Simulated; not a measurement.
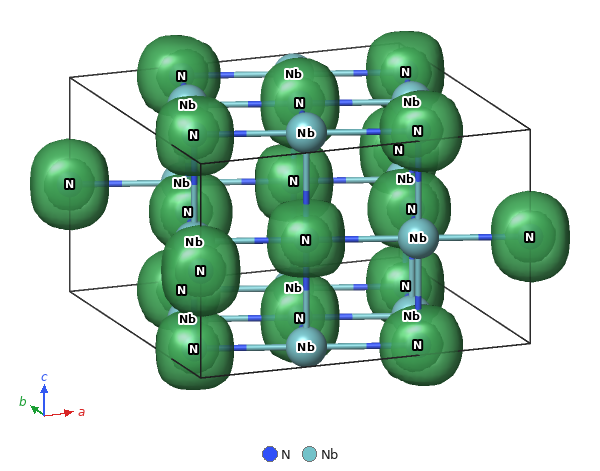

Nb4N5. Isosurface of the ELF at 0.75 (green), seen slightly off an axis. Core shells are left out. Sticks mark near contacts.

Space group I4/m; not relaxed (largest force 1.8 eV/Å); computed pressure about −2 GPa in this cell; computed without spin polarisation.

The calculation used DFT, PAW plane waves, r2SCAN.

In a PAW calculation such maps are meaningful between the atoms, not at the nuclei.

Identify the bonds, lone pairs and shells in this picture.

Answer. The ELF exceeds this value in ten regions wrapped around N (the valence shell of each), counted in one cell of 18 atoms. Regions shared between cells count once. Along the contacts the grid gives the following. Nb–N (2.15 Å): the ELF peaks at about 0.80 in the valence shell of N, 0.6 Å from its nucleus, and drops to about 0.15 between the two atoms (no shared electron pair shows on this line).

Does the calculation make it a metal, or give it a gap?

Answer. It has no gap at the Fermi level in this calculation; for some compounds with open d or f shells that is a failure of the functional, or of the magnetic order tried, and not a property.

How much charge does the calculation move between the atoms?

Answer. Electrons move from Nb towards N. Bader charges: N −1.69 to −1.53 and Nb +2.07 e.

Run time: the run behind this (9 atoms in its input) took 1.9 min of wall time on one thread (processor not recorded). The program was a development build.
